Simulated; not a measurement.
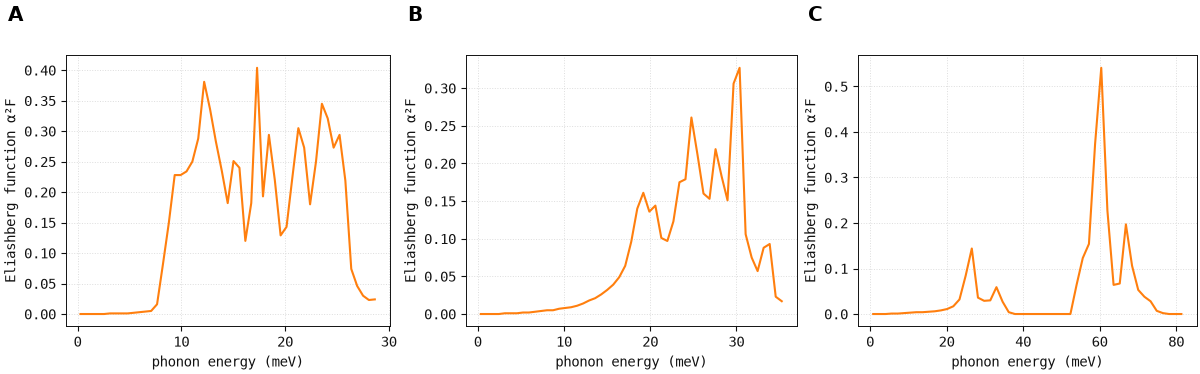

Each panel shows the Eliashberg function α²F against phonon energy for one of these solids: MoPt₂, Immm (No. 71), 14.9 Å³/atom; NbMoW, Fmm2 (No. 42), 16.1 Å³/atom; ZrC, Fm-3m (No. 225), 12.7 Å³/atom.

Computed with an electronic-structure code: plane-wave density functional theory, PAW datasets, Methfessel-Paxton smearing 0.2 eV: Eliashberg function alpha2F from a displaced supercell, averaged over each step of the axis. Level: PBEsol, no spin polarisation.

> Match the panels to the solids.

A is MoPt₂ (Eliashberg function α²F from 0.000 to 0.404); B is NbMoW (Eliashberg function α²F from 0.000 to 0.327); C is ZrC (Eliashberg function α²F from 0.000 to 0.541).

For MoPt₂, limits of the calculation: no spin-orbit coupling, which matters for these elements; not converged in the fine mesh; small supercell, couplings not converged in it.

For NbMoW, limits of the calculation: no spin-orbit coupling, which matters for these elements; not converged in the fine mesh; small supercell, couplings not converged in it.

For ZrC, limits of the calculation: not converged in the fine mesh; small supercell, couplings not converged in it.

Time and hardware: 3 timed runs behind this (PBEsol phonon) needed 40 s to 55 min of wall time each, on 8 threads of various Intel Xeon processors. Launch command: `dft run input.yaml --threads 8 --pin off --max-ram 15360MiB --backend cpu --events-out ev --progress --plain --runs-dir out`. The hosts were shared with other jobs. The program was a development build.
